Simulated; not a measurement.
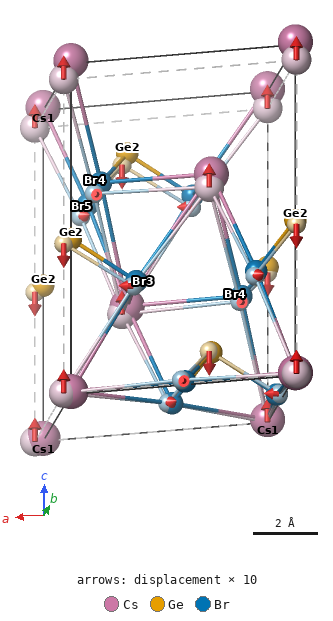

A crystal of CsGeBr₃ (set up in R3m) in its unrelaxed database cell, drawn pale, and a changed version of it, drawn solid. The red arrows show how the atoms are displaced (without the part that the change of the cell carries along), magnified 10 times. Besides, the cell is strained by +5.5 % along c and −3.5 % across it (volume −1.8 %). Style: ball-and-stick. Shown: the conventional cell (3 times the calculation's cell), from a free direction. Lengths and directions refer to the drawn axes.

These are results of DFT PBE, scalar-relativistic, plane waves, PAW, not measurements. Settings: plane-wave cutoff 420 eV; k-point mesh 6 × 6 × 6; occupations gaussian; smearing width 0.02 eV; no spin polarisation.

Q: How are the atoms displaced, and what does the calculation give?

A: Atoms are displaced by up to 0.08 Å (root mean square over those that move 0.06 Å) relative to the cell: Br5 0.05 Å along [−1 1 0], Cs1 0.08 Å along +c, Ge2 0.08 Å along −c. No relaxation follows. The energy rises by 39.7 meV per atom. The pressure goes from 0.9 to 2.8 GPa. The principal stresses (compression positive) are 1.8 GPa along c and 3.4 GPa across it. The largest force is 1.1 eV/Å, on Ge2, along +c. The forces mostly point back along the displacements (cosine −0.79). The gap on the k-mesh: 1.21 eV before, 1.57 eV after. Near-neighbour distances before and after: Br–Cs 4.012 → 4.196 Å, Br–Cs 3.972 → 3.833 Å, Br–Ge 2.546 → 2.436 Å, Br–Cs 4.087 → 4.120 Å. The space group stays R3m (No. 160).

Of two timed runs behind this (PBE single point; inputs of 5 atoms), the shorter needed 12 s of wall time and the longer 15 s, on one thread (processor not recorded). The program was a development build.
